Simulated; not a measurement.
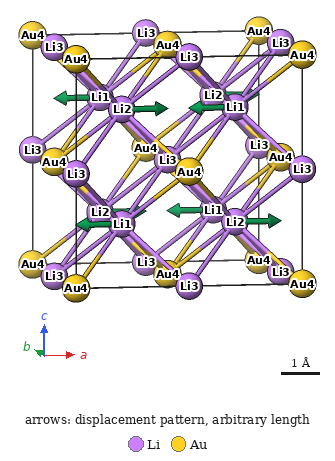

Phonons of solid Li3Au, space group Fm-3m (No. 225), at the zone centre. The optical levels lie at 186 (×3), 388 (×3), 392 (×3) cm⁻¹. One mode is drawn. The green arrows are the displacements of the atoms (eigenvector over the root of the mass), of arbitrary overall length and sign. Style: ball-and-stick. Shown: the conventional cell (4 times the calculation's cell), slightly off an axis. Lengths and directions refer to the drawn axes.

All numbers below come from DFT LDA, scalar-relativistic, plane waves, PAW. Set-up: plane-wave cutoff 420 eV; k-point mesh 12 × 12 × 12; occupations fermi dirac; smearing width 0.15 eV; no spin polarisation.

The frequencies depend somewhat on the k-mesh and the smearing.

Q: Which of these frequencies is the drawn mode's?

A: The level at 392 cm⁻¹. This is the T₂g mode (triply degenerate; one member of the set is drawn), the highest optical level, Raman-active by symmetry. The Li (4b) and Au atoms stay at rest; all motion is along a; atoms of one kind move against one another, with no net shift of their sublattice.

Run time: a run of the LDA phonon calculation behind this took 58 s of wall time on one thread of Arm Neoverse V1, with a peak memory of 0.73 GiB. Command: `dft run input.yaml --threads 1 --pin off --max-ram 3072MiB --backend cpu --events-out ev --progress --plain --runs-dir out`. The host was shared with other jobs. The program was a development build.
